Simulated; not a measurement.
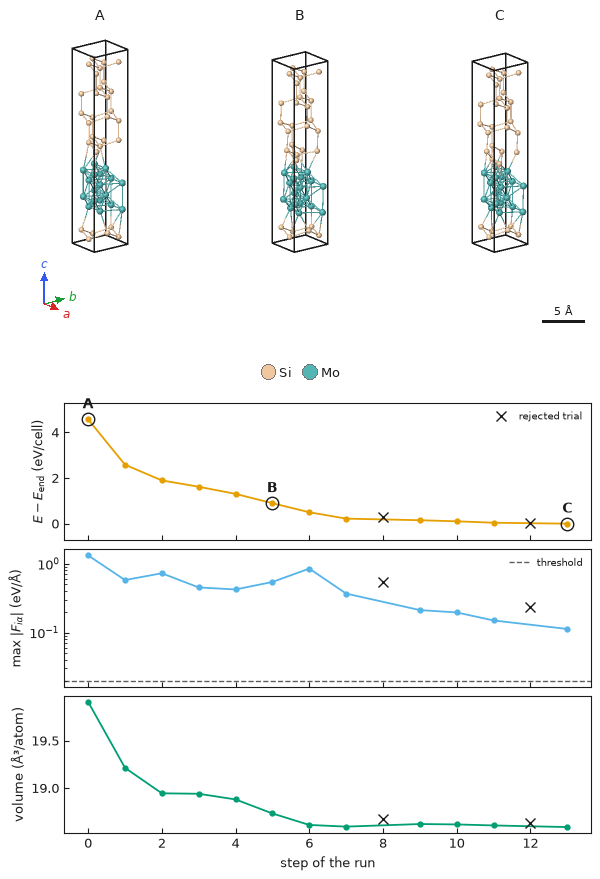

Frames of a relaxation of an interface cell of composition Si15Mo8, marked on the history of the run. Style: ball-and-stick. Shown: the cell of the calculation (origin shifted), slightly off an axis.

Case: film shifted by (0, 0) in the plane.

Computed with DFT PBE, scalar-relativistic, plane waves, PAW. (plane-wave cutoff 420 eV; k-point mesh 6 × 6 × 2; occupations gaussian; smearing width 0.1 eV; no spin polarisation; cell relaxed at fixed a, b, gamma, alpha, beta; force threshold 0.02 eV/Å; at most 70 steps)

Q: Describe the path.

A: The run was cut off at its time limit before the relaxation converged, so the last structure is only a point on the way. The largest moves relative to the cell, 1.29 Å, are those of Si atoms. Largest moves by element: Si 1.29 Å, Mo 0.58 Å. Cell: a = b unchanged at 6.699 Å, c 23.562 → 22.000 Å (−6.6 %). Volume −6.6 %. Near-neighbour distances that change, for instance: Mo–Si 4.521 → 2.722 Å, Mo–Si 4.461 → 2.852 Å, Mo–Si 4.086 → 2.692 Å, Mo–Si 3.851 → 2.502 Å. New near contacts form: Mo–Si (3.74 → 2.57 Å), Mo–Si (3.85 → 2.50 Å), Mo–Si (3.85 → 2.51 Å). Bond angles that change, for instance: Si–Si–Si 109.5° → 82.7°, Si–Si–Si 109.5° → 91.3°, Si–Si–Mo 117.4° → 135.1°. After 11 accepted moves (13 points after the start) the energy has fallen by 4.574 eV per cell of the calculation. The largest force component goes from 1.3 to 0.11 eV/Å. The pressure goes from −3.68 to 1.26 GPa. The line search rejected the trial steps at points 8, 12 of the run, counted from 0. From step 0 to 5: a Si atom moves most (0.79 Å), volume −5.9 %, energy −3.676 eV per cell of the calculation. From step 5 to 13: Si atoms move most (0.69 Å), volume −0.8 %, energy −0.898 eV per cell of the calculation.

| step | E − E(0), meV/atom | largest force component, eV/Å | pressure, GPa | volume, Å³/atom | note |
| --- | --- | --- | --- | --- | --- |
| 0 | 0.00 | 1.3252 | -3.68 | 19.910 |  |
| 1 | -43.24 | 0.5801 | -0.54 | 19.215 |  |
| 2 | -58.19 | 0.7285 | 0.71 | 18.946 |  |
| 3 | -64.25 | 0.4528 | 0.87 | 18.941 |  |
| 4 | -71.04 | 0.4234 | 0.40 | 18.881 |  |
| 5 | -79.91 | 0.5442 | 0.59 | 18.733 |  |
| 6 | -88.53 | 0.8516 | 0.83 | 18.612 |  |
| 7 | -94.63 | 0.3687 | 1.01 | 18.594 |  |
| 8 | -93.43 | 0.5412 | 0.50 | 18.670 | rejected |
| 9 | -96.14 | 0.2121 | 0.85 | 18.622 |  |
| 10 | -97.18 | 0.1961 | 0.96 | 18.618 |  |
| 11 | -98.52 | 0.1499 | 1.12 | 18.607 |  |
| 12 | -98.49 | 0.2340 | 1.03 | 18.629 | rejected |
| 13 | -99.44 | 0.1127 | 1.26 | 18.590 |  |

Cost: the PBE cell relaxation behind this (46 atoms in its input) was stopped at its time limit after 86 min of wall time on 8 threads of AMD EPYC (Zen 3), with a peak memory of 10 GiB. Launch command: `dft run input.yaml --threads 8 --pin off --max-ram 20480MiB --backend cpu --events-out ev --progress --plain --runs-dir out`. The host was shared with other jobs. The program was a development build.
